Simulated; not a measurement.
The structure in question:

```
CELL_PARAMETERS angstrom
3.13568 0.00000 0.00000
-1.56784 2.85136 0.00000
0.00000 0.00000 32.41157
ATOMIC_POSITIONS crystal
S 0.99431 0.98861 0.45167
Mo 0.66667 0.33333 0.50000
S 0.33903 0.67805 0.54833
```

### Describe what this structure looks like.

The solid is MoS2. Atoms per cell: 3 (1 Mo, 2 S). The polyhedra are MoS6 octahedra; they share edges. The S atoms are each bonded to three Mo in a trigonal pyramidal arrangement at 2.42 to 2.44 Å. Each Mo has six S in a distorted octahedral arrangement at 2.42 to 2.44 Å. Some metal-metal contacts may not be counted. The contacts within bonding distance build MoS2 layers parallel to (001).

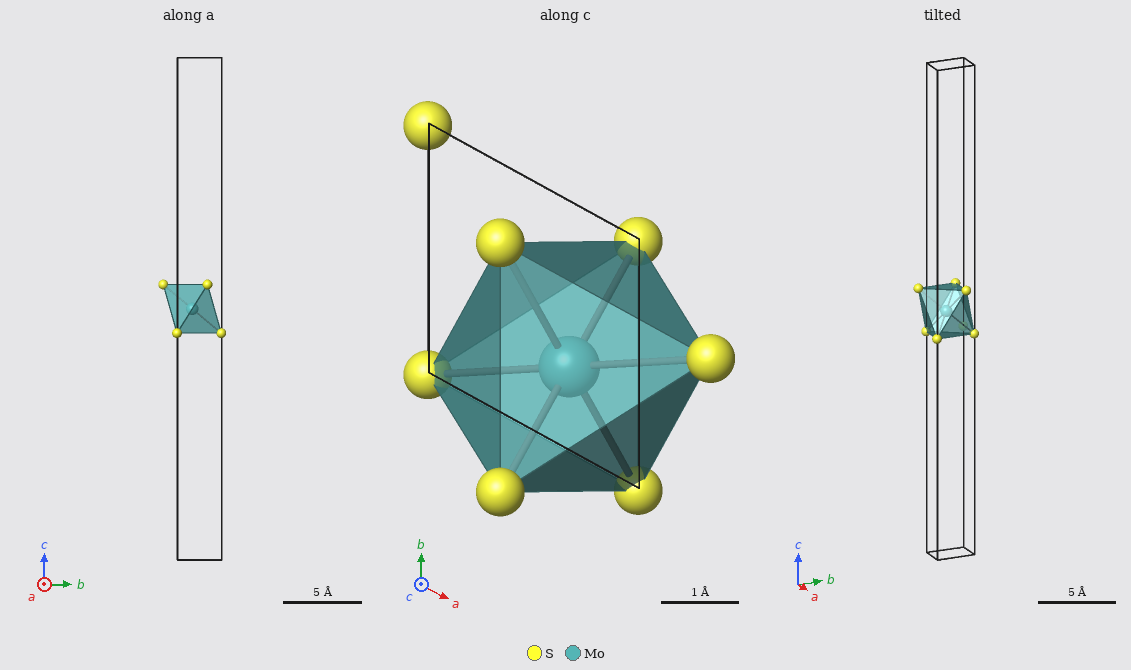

The crystal in a polyhedral representation, seen along the a axis, along the c axis and slightly off an axis. Thin lines show the simulation cell, with boundary atoms drawn in all their periodic places. Some neighbours outside the box are added.

Its origin is a structure based on an entry of the Crystallography Open Database, from which a slab or single sheet was cut. The cell was then strained or its atoms displaced on purpose. The atoms were relaxed in a fixed cell with the program, DFT PBE+D3(BJ), scalar-relativistic, plane waves, PAW.

Run time: the PBE+D3(BJ) relaxation behind this (3 atoms in its input) took 64 s of wall time on 2 threads of Intel Xeon Platinum 8259CL (Skylake/Cascade Lake), with a peak memory of 0.82 GiB. The command was `dft run input.yaml --threads 2 --pin off --max-ram 5120MiB --backend cpu --events-out ev --progress --plain --runs-dir out`. The host was shared, so the time is rough. The program was a development build.
